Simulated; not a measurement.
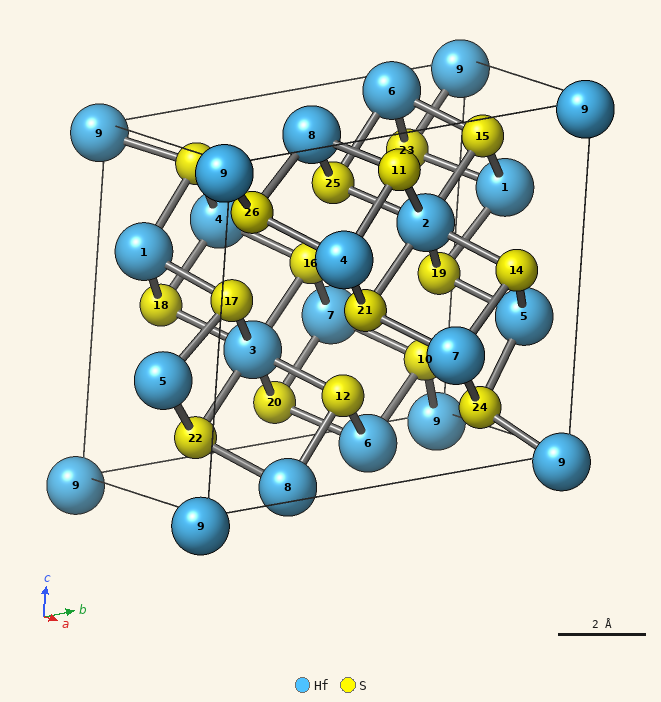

*The input geometry (ball-and-stick view of the cell of the calculation, seen slightly off an axis; atoms are numbered from 1 in the order of the input). An atom can appear more than once, as a periodic image.*

Geometry relaxation of Hf9S17 (charge +1) (part 1 of 3)

The run: geometry relaxation of Hf9S17 (defect cell, 26 atoms in the cell, total charge +1). Method and program: DFT PBE+D3(BJ), scalar-relativistic, plane waves, PAW, spin-polarised.

The structure derives from a Materials Project entry. It belongs to a series of runs on one base structure; here: S vacancy (site d), charge +1, atoms relaxed at the host's cell, started again with a moment of 3 μB. Figures and captions count atoms from 1; the log counts them from 0 in places.

## What the program printed
```
Engine: dft, x86_64-unknown-linux-gnu
Pseudopotentials: kind: paw
Pseudopotential: Hf, paw, valence charge 26, recommended cutoff 420 eV (normal), Hf.paw
Pseudopotential: S, paw, valence charge 6, recommended cutoff 420 eV (normal), S.paw
Functional definition: PBE
  parameter kappa = 0.804
  parameter beta = 0.06672455060314922
  exchange = pbe_x(kappa = kappa, mu = beta*pi^2/3)
  correlation = pbe_c(beta = beta)
Crystal: 26 atoms, lattice volume = 584.785 Å³
Basis set: ecut = 420 eV, 11377 PW (Γ), exchange–correlation on 120×120×120 points (8 copies of the dense FFT grid, shifted against one another)
Bands: 203, of which v1, the nominal top of the filled ones, is band 168 counted from 1 (167 counted from 0)
Symmetry: 1 space group operations
Space group: P1 (ITA 1), of the structure as read, at distance tolerance 8.4e-5 Å
Magnetic group: BNS 1.1 (UNI 1), of the structure as read, at distance tolerance 8.4e-5 Å
k-points: 4 of 8 (time reversal used)
Non-local potential: Hf, projectors of the file, l = 0: 3, l = 1: 2, l = 2: 2, l = 3: 3
Non-local potential: S, projectors of the file, l = 0: 2, l = 1: 2, l = 2: 2
PAW form: soft (Blöchl's): semilocal exchange-correlation on the pseudo side does not see the compensation charge
PAW one-centre angular grid: Hf, 590 points (default); XC on 64 Gauss nodes
PAW one-centre angular grid: S, 110 points (default); XC on 64 Gauss nodes
Initial density: superposition of atomic densities (chi_scale 0.1, normalization cell, long waves kept (reshape's long-wave potential 0.08 eV rms))
Starting moments: Σ|m| = 3 μB on 3 of 26 sites
Initial wavefunctions: pseudopotential atomic-orbital guess
Functional: x = pbe(κ = 0.804, μ = 0.2195149727645171), c = pbe(β = 0.06672455060314922)
SCF iter   1: F=—  HF=-156903.941559 eV  |F-HF|=—  |Δ(HF+E_count)|=         —  Δρ=3.76e-2 (↑3.51e-2 ↓3.76e-2)  dr2=9.73e1  dr2_m=1.63e-1  M=0.546 μB ∫|m|=1.563 μB  β_m=0.30  ethr=3.10e-3  ⟨swp⟩=6.0  Hψ=5287  notcnv=0  defer=130
Mixer restart at iter 1: flushing history
preconditioner: auto → Resta (q_TF=auto, 2.486 Å⁻¹)  ε∞=4.9  [insulator: Δε(μ)=0.022 eV  Ē_g=12.602 eV  σ=0.010 eV  W_gap=0.87  n_scr=154 (ndim 8)  ℏωp=24.9 eV  f_vac=0.041  D(μ)=14.49/eV (n_scr^D=92)  ε∞_Penn≈4.9]
spin=Collinear: Resta preconditioning applied to the charge; magnetization (m = ρ↑ − ρ↓) channel mixes plain (no charge-response kernel on spin).
SCF iter   2: F=—  HF=-156890.345389 eV  |F-HF|=—  |Δ(HF+E_count)|=    1.36e1  Δρ=2.07e-2 (↑1.83e-2 ↓2.07e-2)  dr2=2.47e1  dr2_m=9.09e-2  M=1.000 μB ∫|m|=1.604 μB  β_m=0.43  ethr=3.10e-3  ⟨swp⟩=4.0  Hψ=3821  notcnv=0  defer=242
SCF iter   3: F=—  HF=-156884.976558 eV  |F-HF|=—  |Δ(HF+E_count)|=    5.37e0  Δρ=8.33e-3 (↑7.72e-3 ↓8.33e-3)  dr2=2.66e0  dr2_m=2.77e-2  M=1.000 μB ∫|m|=1.346 μB  β_m=0.50  ethr=3.10e-3  ⟨swp⟩=3.0  Hψ=2114  notcnv=0  defer=242
SCF iter   4: F=—  HF=-156884.592226 eV  |F-HF|=—  |Δ(HF+E_count)|=   3.84e-1  Δρ=3.74e-3 (↑3.74e-3 ↓3.53e-3)  dr2=3.78e-1  dr2_m=5.65e-3  M=1.000 μB ∫|m|=1.209 μB  β_m=0.60  ethr=7.94e-4  ⟨swp⟩=3.0  Hψ=3264  notcnv=0  defer=240
SCF iter   5: F=—  HF=-156884.664706 eV  |F-HF|=—  |Δ(HF+E_count)|=   7.25e-2  Δρ=1.35e-3 (↑1.35e-3 ↓1.30e-3)  dr2=5.55e-2  dr2_m=6.69e-4  M=1.000 μB ∫|m|=1.131 μB  β_m=0.64  ethr=1.13e-4  ⟨swp⟩=2.8  Hψ=2969  notcnv=0  defer=240
SCF iter   6: F=—  HF=-156884.674547 eV  |F-HF|=—  |Δ(HF+E_count)|=         —  Δρ=4.97e-4 (↑4.64e-4 ↓4.97e-4)  dr2=9.48e-3  dr2_m=5.40e-5  M=1.000 μB ∫|m|=1.099 μB  β_m=0.64  ethr=1.66e-5  ⟨swp⟩=3.0  Hψ=2974  notcnv=0  defer=240
Mixer restart at iter 6: flushing history
SCF iter   7: F=—  HF=-156884.680213 eV  |F-HF|=—  |Δ(HF+E_count)|=   5.67e-3  Δρ=2.90e-4 (↑2.85e-4 ↓2.90e-4)  dr2=4.35e-3  dr2_m=1.61e-5  M=1.000 μB ∫|m|=1.094 μB  β_m=0.64  ethr=2.83e-6  ⟨swp⟩=2.0  Hψ=3008  notcnv=0  defer=240
SCF iter   8: F=—  HF=-156884.682250 eV  |F-HF|=—  |Δ(HF+E_count)|=   2.04e-3  Δρ=2.06e-4 (↑2.05e-4 ↓2.06e-4)  dr2=2.46e-3  dr2_m=5.14e-6  M=1.000 μB ∫|m|=1.092 μB  β_m=0.74  ethr=1.30e-6  ⟨swp⟩=2.0  Hψ=2998  notcnv=0  defer=240
SCF iter   9: F=—  HF=-156884.685282 eV  |F-HF|=—  |Δ(HF+E_count)|=   3.03e-3  Δρ=5.59e-5 (↑5.59e-5 ↓5.38e-5)  dr2=2.66e-4  dr2_m=7.75e-7  M=1.000 μB ∫|m|=1.088 μB  β_m=0.87  ethr=7.36e-7  ⟨swp⟩=2.6  Hψ=2991  notcnv=0  defer=240
SCF iter  10: F=—  HF=-156884.685644 eV  |F-HF|=—  |Δ(HF+E_count)|=   3.62e-4  Δρ=3.67e-5 (↑3.67e-5 ↓3.36e-5)  dr2=6.32e-5  dr2_m=1.69e-7  M=1.000 μB ∫|m|=1.088 μB  β_m=0.93  ethr=7.95e-8  ⟨swp⟩=2.5  Hψ=3002  notcnv=0  defer=240
SCF iter  11: F=—  HF=-156884.685739 eV  |F-HF|=—  |Δ(HF+E_count)|=   9.48e-5  Δρ=1.80e-5 (↑1.80e-5 ↓1.53e-5)  dr2=1.92e-5  dr2_m=3.19e-8  M=1.000 μB ∫|m|=1.088 μB  β_m=0.92  ethr=1.89e-8  ⟨swp⟩=2.5  Hψ=2694  notcnv=0  defer=240
SCF iter  12: F=-156884.685750 eV  HF=-156884.685757 eV  |F-HF|=7.35e-6  |Δ(HF+E_count)|=   1.78e-5  Δρ=1.01e-5 (↑1.01e-5 ↓9.74e-6)  dr2=4.20e-6  dr2_m=6.55e-9  M=1.000 μB ∫|m|=1.088 μB  ethr=4.66e-9  ⟨swp⟩=18.2  Hψ=16802  notcnv=0
SCF 1 converged in 12 iterations: F = -156884.685750 eV  dr2 = 4.20e-6
  greatest PAW one-centre occupation: 0.999 electrons in one spin orbital (limit 2), on the Hf atom at site 6 (counted from 0), in its partial waves of l = 0
relax step   1: F+E_penalty+E_count = -156884.68574964 eV  Δ(F+E_penalty+E_count) = +0.000e0 eV  max|allowed force component| = 7.030e-3 eV/Å  Δτ_max = 0.0000 Å  (12 SCF iters, dr2 threshold 1.56e-5 eV, accepted)
Initial density: handed on by an earlier stage of this run
Starting moments: Σ|m| = 3 μB on 3 of 26 sites; this step starts from the density that it was given
Initial wavefunctions: those handed on with the density
iter 1 solved again at ethr=1.07e-9 eV; its pass at ethr=3.10e-3 eV (dr2=3.57e-6 eV) is discarded
SCF iter   1: F=—  HF=-156884.685757 eV  |F-HF|=—  |Δ(HF+E_count)|=         —  Δρ=1.00e-5 (↑1.00e-5 ↓9.59e-6)  dr2=3.58e-6  dr2_m=6.04e-9  M=1.000 μB ∫|m|=1.088 μB  β_m=0.65  ethr=1.07e-9  ⟨swp⟩=1.0  Hψ=3808  notcnv=0
preconditioner: auto → Resta (q_TF=auto, 2.486 Å⁻¹)  ε∞=5.5  [insulator: Δε(μ)=0.050 eV  Ē_g=11.694 eV  σ=0.010 eV  W_gap=1.00  n_scr=154 (ndim 8)  ℏωp=24.9 eV  f_vac=0.079  D(μ)=0.09/eV (n_scr^D=0)  ε∞_Penn≈5.5]
spin=Collinear: Resta preconditioning applied to the charge; magnetization (m = ρ↑ − ρ↓) channel mixes plain (no charge-response kernel on spin).
SCF iter   2: F=—  HF=-156884.685758 eV  |F-HF|=—  |Δ(HF+E_count)|=   1.06e-6  Δρ=8.71e-6 (↑8.71e-6 ↓8.31e-6)  dr2=2.48e-6  dr2_m=2.54e-9  M=1.000 μB ∫|m|=1.088 μB  β_m=0.35  ethr=1.07e-9  ⟨swp⟩=2.6  Hψ=2970  notcnv=0
SCF iter   3: F=—  HF=-156884.685756 eV  |F-HF|=—  |Δ(HF+E_count)|=   1.93e-6  Δρ=3.97e-6 (↑3.97e-6 ↓3.59e-6)  dr2=9.58e-7  dr2_m=1.87e-9  M=1.000 μB ∫|m|=1.088 μB  β_m=0.68  ethr=7.40e-10  ⟨swp⟩=2.0  Hψ=2909  notcnv=0
SCF iter   4: F=—  HF=-156884.685759 eV  |F-HF|=—  |Δ(HF+E_count)|=   2.58e-6  Δρ=1.16e-6 (↑1.16e-6 ↓1.07e-6)  dr2=1.21e-7  dr2_m=1.03e-10  M=1.000 μB ∫|m|=1.088 μB  β_m=0.74  ethr=2.86e-10  ⟨swp⟩=2.5  Hψ=2852  notcnv=0
SCF iter   5: F=-156884.685759 eV  HF=-156884.685759 eV  |F-HF|=8.73e-10  |Δ(HF+E_count)|=   2.09e-7  Δρ=5.77e-7 (↑5.34e-7 ↓5.77e-7)  dr2=1.93e-8  dr2_m=5.16e-11  M=1.000 μB ∫|m|=1.088 μB  ethr=2.99e-11  ⟨swp⟩=10.4  Hψ=10775  notcnv=0
SCF 2 converged in 5 iterations: F = -156884.685759 eV  dr2 = 1.93e-8
relax step   2: F+E_penalty+E_count = -156884.68575877 eV  Δ(F+E_penalty+E_count) = -9.128e-6 eV  max|allowed force component| = 7.240e-3 eV/Å  Δτ_max = 0.0000 Å  (5 SCF iters, accepted)
```

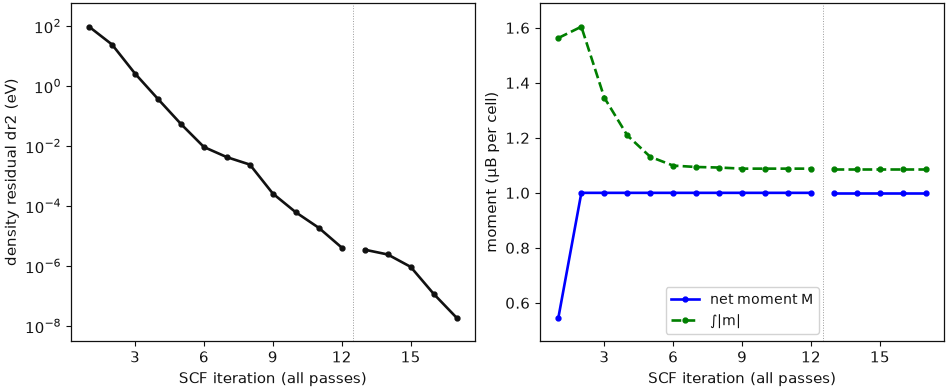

*Convergence of the self-consistent field: density residual dr2 and magnetic moment against the SCF iteration. The dotted lines part the SCF passes of the relaxation: geometry steps, rejected trials and re-solves on a re-selected basis.*

The passes take 12 and 5 iterations. The net moment goes from 0.5 to 1.0 μB per cell.

```
SCF converged after 5 iterations
Magnetization: 0.9998 μB (167.9999 up, 167.0001 down)
Absolute magnetization: 1.0948 μB (∫|ρ↑−ρ↓|, with the PAW one-centre terms)
Spin contamination: 0.0010 ħ² per cell (⟨S²⟩ above its minimum at these occupations)
Per-site moments (μB) at R_I (Å): [(0.05388665227280309, 1.0401171611738864), (0.053899923244139634, 1.0401115811201516), (0.03398237584642689, 1.0444936227014274), (0.0339862213857911, 1.04450365642601), (0.03187766971177845, 0.9801657143324198), (0.053895495224411734, 1.040127465596009), (0.03398737273214855, 1.0445201502356105), (0.03188299611760973, 0.9801651393221616), (0.031877564387321124, 0.9801727871489073), (0.0034265304430638327, 1.0348031499026789), (0.0034267679983769855, 1.0347650450872645), (0.0034273316191456202, 1.0347926724909369), (0.0034251216965585853, 1.0347672956578249), (0.003425552841125176, 1.0347491331226308), (0.010584549084398948, 1.045395350700173), (0.0013086067701785114, 1.047106666617185), (0.003429278649453969, 1.0347085535707823), (0.006177458186668603, 1.0444936227014274), (0.0017932700242158572, 0.9801657143324198), (0.006177291844024282, 1.0445260564468193), (0.006178151559992621, 1.0445201502356105), (0.0038693056110052563, 1.032955560796707), (0.0017928528723231644, 0.9801727871489073), (0.0038683593327191877, 1.0329774003293963), (0.0017919590893064944, 0.9801651393221616), (0.0038692897853320916, 1.0329457052142432)]
Free energy (F): -156884.685759 eV
Harris-Foulkes:  -156884.685759 eV  (|F-HF|=8.73e-10)
Internal energy: -156884.685754 eV  (E = F + TS)
E sigma→0 (E₀):  -156884.685756 eV
Entropy (-TS):   -0.000005 eV (-0.000 meV/atom)
Fermi energy:    10.323920 eV
--- Per-component energies (eV) ---
  E_band       = -1840.424493
  E_kinetic    = 5597.939966
  E_local      = -73219.934816  (includes V_loc(G=0)·N_el)
  E_nonlocal   = -10710.959636
  E_hartree    = 33811.416078
  E_xc         = -4342.246402
  E_vxc        = -3870.110901  (∫ρ·V_xc dr)
  E_paw        = -72546.706286  (= ΣΔE_a)
  E_vpaw       = 12739.820214  (= ΣTr[D̂ρ^β])
  E_aug_tail   = 0.000016  (compensation charges beyond the density's cutoff)
  E_ewald      = -35465.624155
  E_disp       = -8.570519  (pairwise vdW)
  E_smearing   = -0.000005  (= −TS)
  E_closure    = 0.000000  (closes the sum)
  E_deformation_potential = 16.111962  (in the stress; not in F)
  Σ components = -156884.685759   (vs F -156884.685759, Δ=0.00e0)
--- Forces (eV/Å), atoms counted from 1 ---
  atom   1  Hf    -0.00308926     0.00134011     0.00084751
  atom   2  Hf     0.00118196    -0.00348412     0.00011058
  atom   3  Hf     0.00044743     0.00724002    -0.00232542
  atom   4  Hf    -0.00586180    -0.00342641    -0.00196702
  atom   5  Hf    -0.00044273     0.00045315     0.00321650
  atom   6  Hf     0.00270473     0.00153637     0.00080551
  atom   7  Hf     0.00619110    -0.00336583    -0.00170805
  atom   8  Hf     0.00030076    -0.00000313     0.00229473
  atom   9  Hf    -0.00069264     0.00008036     0.00162628
  atom  10  S     -0.00120656    -0.00006831    -0.00108155
  atom  11  S     -0.00034643     0.00195434    -0.00199180
  atom  12  S     -0.00129526    -0.00039990    -0.00123913
  atom  13  S      0.00107219    -0.00079071    -0.00229600
  atom  14  S     -0.00006662     0.00082438    -0.00156389
  atom  15  S     -0.00045740    -0.00027719     0.00159945
  atom  16  S      0.00006309     0.00006906     0.00159278
  atom  17  S      0.00173152    -0.00069816    -0.00244904
  atom  18  S      0.00132491     0.00007469     0.00584972
  atom  19  S     -0.00201277    -0.00211446    -0.00172419
  atom  20  S     -0.00167532    -0.00045481     0.00465058
  atom  21  S     -0.00035679     0.00107891     0.00565075
  atom  22  S      0.00026373    -0.00675328    -0.00133660
  atom  23  S      0.00004187     0.00215307    -0.00267791
  atom  24  S     -0.00576642     0.00416947    -0.00176764
  atom  25  S      0.00212384    -0.00134216    -0.00242351
  atom  26  S      0.00582281     0.00220451    -0.00166206
  max |Σ_I F_I| component: 3.06e-5 eV/Å
--- Charged-cell corrections in eV (Makov–Payne, q = +1.000 e, ε = [42.147, 42.147, 6.474]) ---
  F (periodic)     = -156884.685759  (uncorrected; the corrections below are reported, never added to it)
  E_corr1          = +0.103471  (monopole, q²α_M/2ε̄L, of the cell on which ε is isotropic)
  F Makov-Payne    = -156884.582288  (F + E_corr1; no measured alignment; for a localised charge, not one spread in a band: unchecked)
  no potential alignment in this run, which stands beside a crystal: run the host's input off dft write-host-input, and read the two finished runs by dft place-levels (neither reads a slab, a wire or a sheet, whose cell leaves a vacuum)
--- Band table (eV; the first three rows and the last of 8) ---
```

Cost: the PBE+D3(BJ) relaxation behind this (26 atoms in its input) took 2.9 min of wall time on 4 threads of AMD EPYC 7R43 (Zen 3), with a peak memory of 2.7 GiB. Command: `dft run input.yaml --threads 4 --pin off --max-ram 10240MiB --backend cpu --events-out ev --progress --plain --runs-dir out`. The machine was shared, and the program was a development build.
